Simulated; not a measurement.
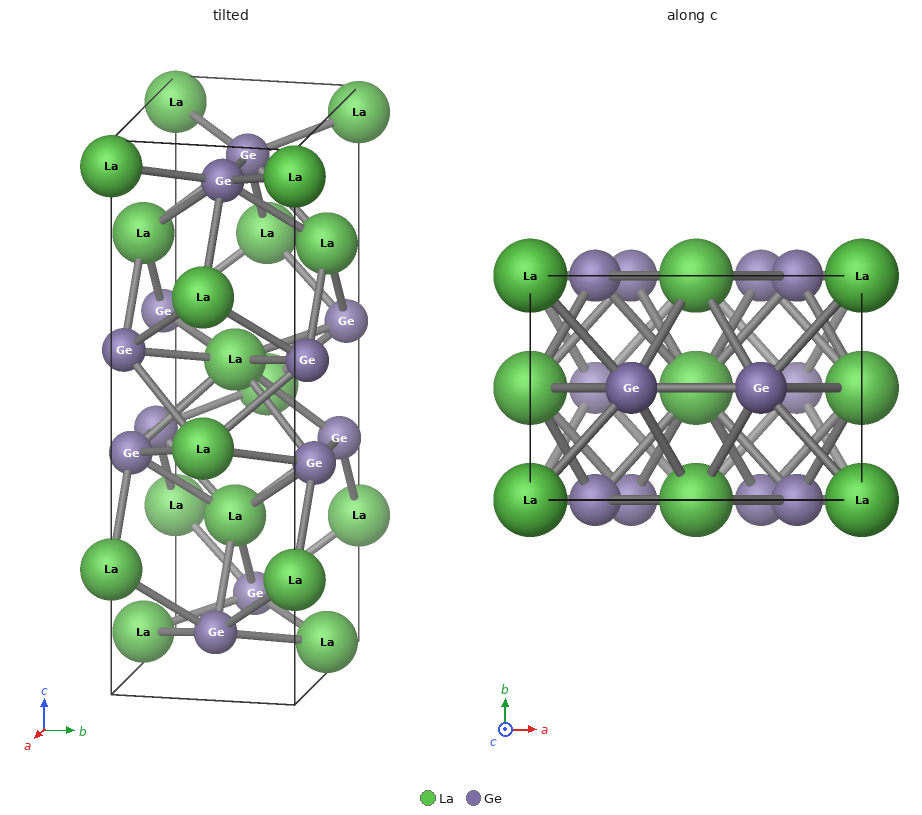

The figure gives a ball-and-stick picture of the atoms, viewed slightly off an axis and along the c axis. Lines trace the edges of the conventional unit cell.

LaGe, space group Amm2 (No. 38), a = 6.78 Å, b = 4.59 Å, c = 13.90 Å, α = 90.00°, β = 90.00°, γ = 90.00°.

Run with an electronic-structure code, DFT PBE, scalar-relativistic, plane waves, PAW and these settings: plane-wave cutoff 420 eV, k-points about 0.23 Å⁻¹ apart, Gaussian smearing of 0.05 eV, no spin polarisation.

> What is the electronic character?

A metal: bands cross the Fermi level.

> State the hydrostatic pressure.

The computed pressure is -0.1 GPa, close to zero.

The model was built from a structure as deposited in the Crystallography Open Database. The cell was then strained or its atoms displaced on purpose. It was run through an electronic-structure code as a DFT input.

Run time: the PBE single point behind this (8 atoms in its input) took 25 s (wall time) on 4 threads of Intel Xeon Platinum 8488C (Sapphire Rapids), with a peak memory of 1 GiB. The host was shared, and the program was a development build.
